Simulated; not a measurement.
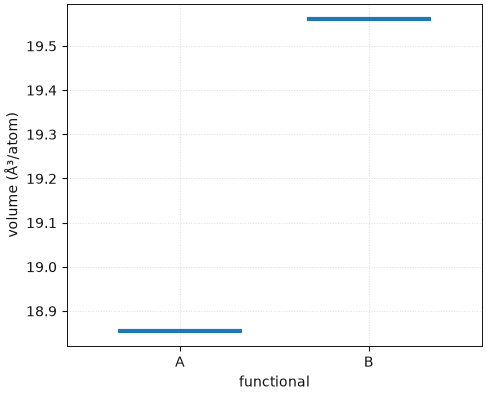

Plotted: volume by functional for Hf₂S, space group P6_3/mmc (No. 194). The labels are replaced by letters. In alphabetical order the cases are: PBE; PBEsol.

Structure:
```
CELL_PARAMETERS angstrom
3.37427 0.00000 0.00000
-1.68714 2.92221 0.00000
0.00000 0.00000 11.71741
ATOMIC_POSITIONS crystal
Hf 0.66667 0.33333 0.89981
Hf 0.33333 0.66667 0.39981
Hf 0.66667 0.33333 0.60019
Hf 0.33333 0.66667 0.10019
S 0.00000 0.00000 0.75000
S 0.00000 0.00000 0.25000
```

Calculation: volume and cell lengths of one structure relaxed by several density functionals; plane waves with PAW datasets, Γ-centred k mesh. All runs: no spin polarisation.

occupations Gaussian; smearing width 0.1 eV.

The space group named is that of the starting cell.

Question: Which letter stands for which functional?

Answer: A: PBEsol (18.9 Å³/atom); B: PBE (19.6 Å³/atom).

Wall time of the runs with 6 atoms in the input, where recorded: PBEsol cell relaxation, 3.9 min; PBE cell relaxation, 4.1 min. They ran on one thread of Intel Xeon Platinum 8175M (Skylake/Cascade Lake). This isn't a like-for-like benchmark. The hosts were shared with other jobs. The program was a development build.
